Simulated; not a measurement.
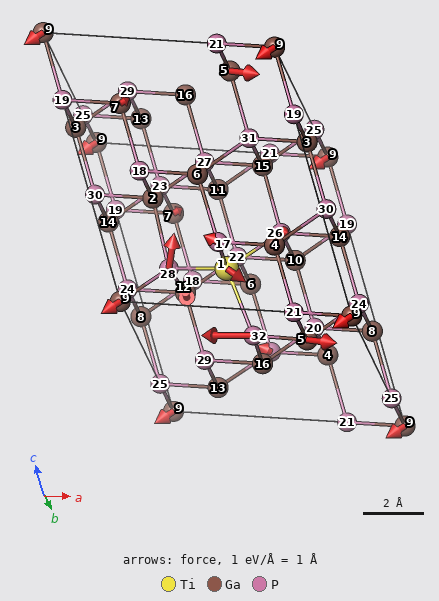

Starting geometry of a defect cell of composition TiGa$_{15}$P$_{16}$ with the computed forces as red arrows. Style: ball-and-stick. Shown: the cell of the calculation, from a free direction.

Case: Ti on a Ga site (a), charge +0, atoms relaxed at the host's cell.

Level of theory: DFT PBEsol, scalar-relativistic, plane waves, PAW. Settings: plane-wave cutoff 420 eV; k-point mesh 2 × 2 × 2; occupations gaussian; smearing width 0.01 eV; mesh shifted by (0.5, 0.5, 0.5); collinear spin; atoms relaxed in a fixed cell; force threshold 0.025 eV/Å; at most 45 steps.

**Is this structure relaxed? If not, where do the atoms go?**

It isn't relaxed: the largest force vector, on P32, is 1.97 eV/Å. The final displacements follow the starting forces only in part (cosine between the two patterns 0.73). The atom that moves furthest is P32 (0.15 Å roughly along [−3 −1 −2]). By element the largest moves are P 0.15 Å, Ti 0.12 Å, Ga 0.03 Å. The cell doesn't change. Among the contacts that change: Ga5–P32 2.217 → 2.357 Å, Ga12–P28 2.256 → 2.357 Å, Ga7–P32 2.444 → 2.358 Å, Ga2–P28 2.423 → 2.358 Å. Among the angles between lasting bonds that change: Ti1–P32–Ga5 116.2° → 109.0°, Ga9–P28–Ga12 116.6° → 110.1°, Ti1–P28–Ga2 102.5° → 108.8°. Over 2 accepted moves (3 points after the start) the energy falls by 0.304 eV per cell of the calculation. Largest force component: 1.3 eV/Å at the start, 0.011 eV/Å at the end. 1 step only repeated the SCF at the same geometry.

Run time: the PBEsol relaxation behind this (32 atoms in its input) took 6.7 min (wall time) on 4 threads of Intel Xeon at 2.7 GHz, with a peak memory of 2.6 GiB. Launch command: `dft run input.yaml --threads 4 --pin off --max-ram 8192MiB --backend cpu --events-out ev --progress --plain --runs-dir out`. The machine was shared, so the time is rough. The program was a development build.
